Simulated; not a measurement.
Here is a crystal structure:

```cif
data_structure
_symmetry_space_group_name_H-M 'I 4/m m m'
_symmetry_Int_Tables_number 139
_cell_length_a 3.2000
_cell_length_b 3.2000
_cell_length_c 7.8610
_cell_angle_alpha 90.000
_cell_angle_beta 90.000
_cell_angle_gamma 90.000
_cell_volume 80.50
loop_
_atom_site_label
_atom_site_type_symbol
_atom_site_symmetry_multiplicity
_atom_site_Wyckoff_symbol
_atom_site_fract_x
_atom_site_fract_y
_atom_site_fract_z
_atom_site_occupancy
Si1 Si 4 e 0.00000 0.00000 0.33300 1
Mo1 Mo 2 a 0.00000 0.00000 0.00000 1
```

**What does this file describe?**

Formula: Si₂Mo. It is body-centred tetragonal, space group I4/mmm (No. 139). It has 6 atoms to the cell (4 Si, 2 Mo). Each Mo has ten Si at 2.62 Å. Some metal-metal contacts may not be counted. The bonds build a three-dimensional framework.

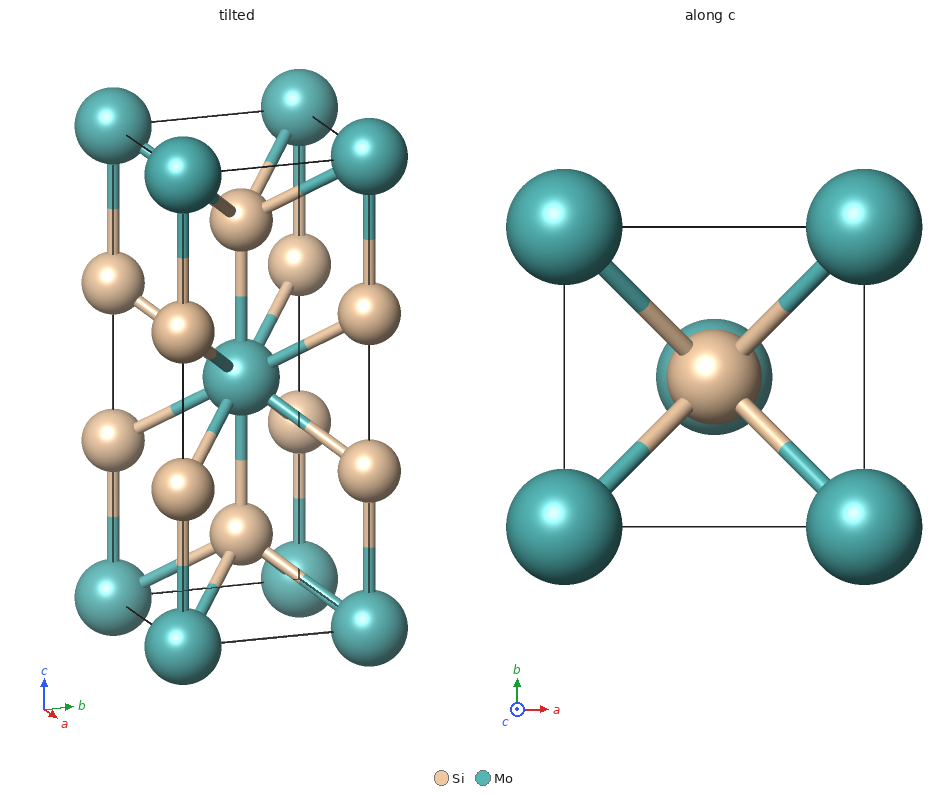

We look at a ball-and-stick model of the crystal slightly off an axis and along the c axis. Thin lines show the conventional unit cell, with boundary atoms drawn in all their periodic places.

Its origin is a structure as deposited in the Crystallography Open Database. Earlier steps of the study may have refined or changed the cell and positions. It was the input of a calculation with the program.

The r2SCAN single point behind this (3 atoms in its input) needed 56 s of wall time on one thread of Intel Xeon Platinum 8259CL (Skylake/Cascade Lake), with a peak memory of 0.71 GiB. Launch command: `dft run input.yaml --threads 1 --pin off --max-ram 2560MiB --backend cpu --events-out ev --progress --plain --runs-dir out`. The host was shared, so the time is rough. The program was a development build.
